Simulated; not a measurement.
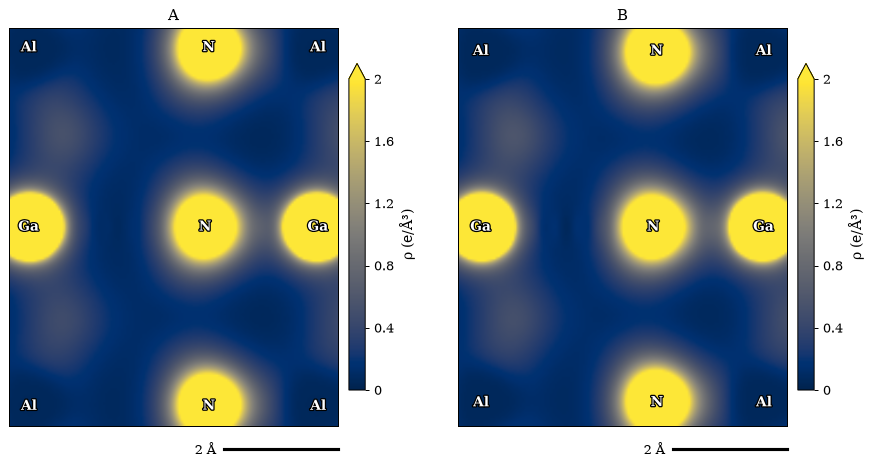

Al3GaN4. The valence charge density (pseudo) of two cells that differ in size, on the (011̄) plane of each (indices in the axes of the calculation cell), at one length scale and on one colour scale; one has 10.3 and the other 10.9 Å³ an atom.

These are results of an electronic-structure code, DFT PBE, scalar-relativistic, plane waves, PAW, not measurements.

In a PAW calculation such maps are meaningful between the atoms, not at the nuclei.

The larger cell:

```
Al Ga N
1.0
     5.08300    0.00000   -0.00018
     0.00000    3.15106    0.00000
    -0.00358    0.00000    5.45540
Al Ga N
3 1 4
Direct
  0.50017 0.50000 0.16730
  0.00065 0.50000 0.83503
  0.00094 0.00000 0.33148
  0.49941 0.00000 0.66622
  0.11010 0.00000 0.66627
  0.12283 0.50000 0.16717
  0.62584 0.50000 0.84123
  0.62366 0.00000 0.32529
```

The smaller cell: a = 4.971 Å, b = 3.089 Å, c = 5.348 Å, α = 90.00°, β = 90.05°, γ = 90.00°.

**Which panel shows the smaller cell, and what does the compression change?**

Panel B is the smaller cell, by 6 % in volume. From the larger cell to the smaller, Ga–N goes from 1.98 to 1.94 Å; Al–N goes from 1.92 to 1.88 Å, and the density at its midpoint from 0.65 to 0.69 e/Å³; the pressure goes from 0.0 to 13 GPa; the Kohn–Sham gap goes from 3.4 eV to 3.9 eV.

Wall-clock times with 8 atoms in the input: PBE fixed-volume relaxation, 73 s; PBE single point, 4.2 min. They ran on 2 threads of Intel Xeon at 2.5 GHz (Skylake/Cascade Lake). Launch command: `dft run input.yaml --threads 2 --pin off --max-ram 5120MiB --backend cpu --events-out ev --progress --plain --runs-dir out`. Each time covers all that its run computed. The hosts were shared, and the program was a development build.
